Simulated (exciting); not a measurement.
**A series of single points on Lu**

System: Lu (P6₃/mmc, 2 atoms in the cell).
Method: Kohn-Sham DFT of a periodic cell, PBEsol, all-electron LAPW+lo, shipped species files, no spin polarisation (exciting sodium).

The 7 runs differ only in the geometry, by an even scaling of the cell at fixed fractional positions. The structure derives from an entry of the Crystallography Open Database.

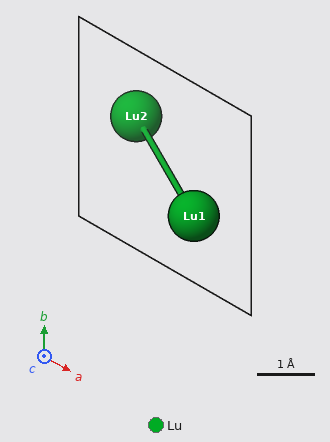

Figure 1. The structure of run 4 (ball-and-stick view of the cell of the calculation, along the c axis; atoms are numbered from 1 in the order of the input). An atom can appear more than once, as a periodic image.

### Input of run 4
```
<input>
  <title>Lu</title>
  <structure speciespath="./" tshift="false">
    <crystal scale="1">
      <basevect>6.619899587177 0.000000000000 0.000000000000</basevect>
      <basevect>-3.309949793588 5.733001213002 0.000000000000</basevect>
      <basevect>0.000000000000 0.000000000000 10.489680745185</basevect>
    </crystal>
    <species speciesfile="Lu.xml" rmt="2.3">
      <atom coord="0.666666666700 0.333333333300 0.750000000000"/>
      <atom coord="0.333333333300 0.666666666700 0.250000000000"/>
    </species>
  </structure>
  <groundstate do="fromscratch" ngridk="9 9 5" rgkmax="9" gmaxvr="14" lmaxapw="10" lmaxmat="10" lmaxvr="8" xctype="GGA_PBE_SOL" stype="Fermi Dirac" swidth="0.00183747" nempty="10" ValenceRelativity="iora*" epsengy="1e-05" epspot="1e-05" maxscl="60" tforce="true" outputlevel="normal"/>
  <properties>
    <chargedensityplot>
      <plot3d>
        <box grid="18 18 28">
          <origin coord="0 0 0"/>
          <point coord="1 0 0"/>
          <point coord="0 1 0"/>
          <point coord="0 0 1"/>
        </box>
      </plot3d>
    </chargedensityplot>
    <elfplot>
      <plot3d>
        <box grid="18 18 28">
          <origin coord="0 0 0"/>
          <point coord="1 0 0"/>
          <point coord="0 1 0"/>
          <point coord="0 0 1"/>
        </box>
      </plot3d>
    </elfplot>
    <exccplot>
      <plot3d>
        <box grid="18 18 28">
          <origin coord="0 0 0"/>
          <point coord="1 0 0"/>
          <point coord="0 1 0"/>
          <point coord="0 0 1"/>
        </box>
      </plot3d>
    </exccplot>
  </properties>
</input>
```

Command:
```bash
OMP_NUM_THREADS=1 exciting_smp
```

Lattice vectors (Å) and fractional positions of run 4:
```
   3.503100    0.000000    0.000000
  -1.751550    3.033774    0.000000
   0.000000    0.000000    5.550900
Lu  0.666667  0.333333  0.750000
Lu  0.333333  0.666667  0.250000
```

Run 3 has the same physical settings and fractional positions; its lattice vectors (Å) are:
```
   3.479589    0.000000    0.000000
  -1.739794    3.013412    0.000000
   0.000000    0.000000    5.513645
```

### Results, with one run withheld

| run | volume per atom (Å³) | free energy per atom, from the lowest run given (meV) |
| --- | --- | --- |
| 1 | 27.727 | 0.00 |
| 2 | 28.317 | 3.77 |
| 3 | 28.906 | ? |
| 4 | 29.496 | 20.74 |
| 5 | 30.086 | 33.39 |
| 6 | 30.676 | 49.32 |
| 7 | 31.266 | 66.40 |

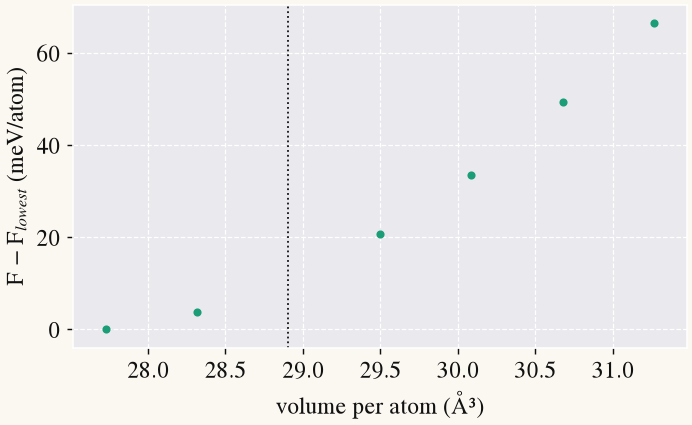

Figure 2. Free energy per atom of the runs given; the dotted line marks run 3.

What should run 3 give?

A cubic polynomial in V^(−2/3) (the Birch–Murnaghan form), fitted to the 6 runs given, misses them by at most 0.35 meV per atom. With x = V^(−2/3) − 0.10462 Å⁻², it reads F = 21.871 − 8466.4 x + 8.0452e+05 x² + 3.9645e+05 x³ (meV per atom). At run 3 it gives 10.67 meV per atom, and the run itself gives 10.72. The fit has no minimum inside this range.

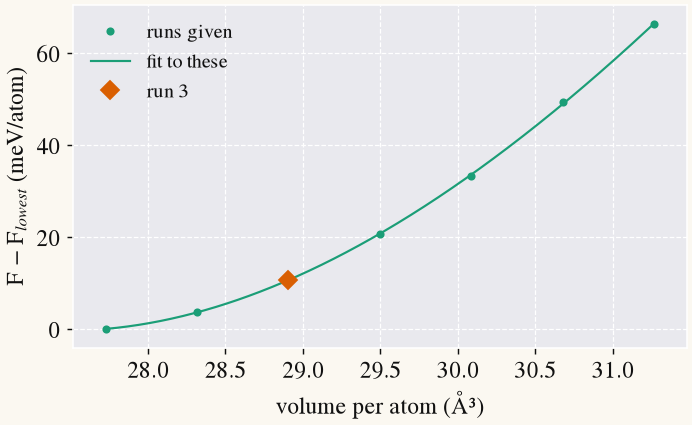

Figure 3. The fit and the withheld run.

### Some lines of the output (run 3)
```
[...]
 Fermi energy                               :         0.28275184
 DOS at Fermi energy (states/Ha/cell)       :       101.90518024
 Absolute change in total energy   (target) :  0.349302E-03  ( 0.100000E-04)
 Total energy                               :    -29153.37535065
 DOS at Fermi energy (states/Ha/cell)       :       101.90518764
 Absolute change in total energy   (target) :  0.145894E-04  ( 0.100000E-04)
 Total energy                               :    -29153.37535091
 DOS at Fermi energy (states/Ha/cell)       :       101.90518765
 Absolute change in total energy   (target) :  0.258708E-06  ( 0.100000E-04)
 Total energy                               :    -29153.37535082
 DOS at Fermi energy (states/Ha/cell)       :       101.90518799
 Absolute change in total energy   (target) :  0.923610E-07  ( 0.100000E-04)
 Total energy                               :    -29153.37535124
 DOS at Fermi energy (states/Ha/cell)       :       101.90518827
```

Wall times with 2 atoms in the input: PBEsol equation of state (6 runs), 2.2 to 2.9 min each; PBEsol single point, 3.6 min. They ran on one thread of Arm Neoverse V2. Each time covers all that its run computed. The hosts were shared with other jobs, which can slow a run.
